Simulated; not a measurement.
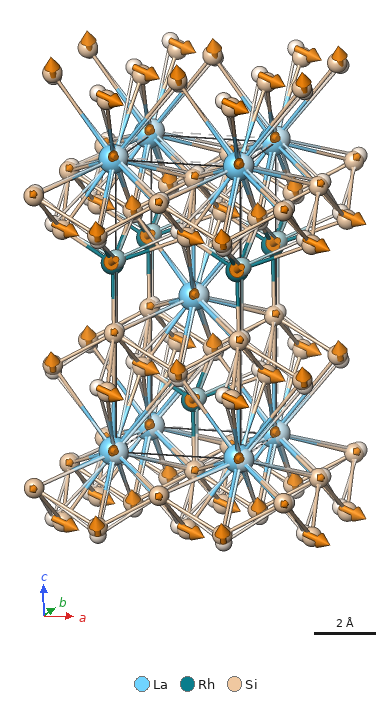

Solid LaSi$_{3}$Rh (built on the LaSi3Rh-type type), drawn pale, and a changed version of it, drawn solid. The orange arrows show how the atoms are displaced (without the part that the change of the cell carries along), magnified 3 times. Besides, the cell is strained by +0.2 % roughly along [2 −3 1], −0.7 % roughly along [3 0 −1], −1.5 % along [1 3 1] (volume −2.0 %). Style: ball-and-stick. Shown: the conventional cell (2 times the calculation's cell), slightly off an axis. Lengths and directions refer to the drawn axes.

Computed with DFT PBE, scalar-relativistic, plane waves, PAW. Set-up: plane-wave cutoff 420 eV; k-point mesh 10 × 10 × 10; occupations gaussian; smearing width 0.05 eV; no spin polarisation.

### Describe the displacements and the computed response.

Atoms are displaced by up to 0.36 Å (root mean square over those that move 0.26 Å) relative to the cell: La 0.14 Å roughly along [−1 1 0], Rh 0.31 Å roughly along [−3 3 −1]. No relaxation follows. It costs 435 meV per atom. Pressure: 0.0 GPa before, 12.5 GPa after. The principal stresses (compression positive) are 25.0 GPa roughly along [3 0 −1], 10.7 GPa roughly along [2 2 1], 1.7 GPa roughly along [2 −3 1]. The largest force is 6.9 eV/Å, on a Si atom. The forces mostly point back along the displacements (cosine −0.72). Among the bonded contacts that change: Rh–Si 2.395 → 1.985 to 2.880 Å, La–Si 3.179 → 2.869 to 3.546 Å, La–Si 3.362 → 3.132 to 3.608 Å, Si–Si 2.599 → 2.387 to 2.666 Å. The space group (tolerance 0.01 Å) goes from I4mm (No. 107) to P1 (No. 1).

Wall times with 5 atoms in the input: PBE single point, 34 s; PBE cell relaxation, 39 s. They ran on 4 threads of Arm Neoverse V2. Launch command: `dft run input.yaml --threads 4 --pin off --max-ram 7168MiB --backend cpu --events-out ev --progress --plain --runs-dir out`. This isn't a like-for-like benchmark. The hosts were shared, so the times are rough. The program was a development build.
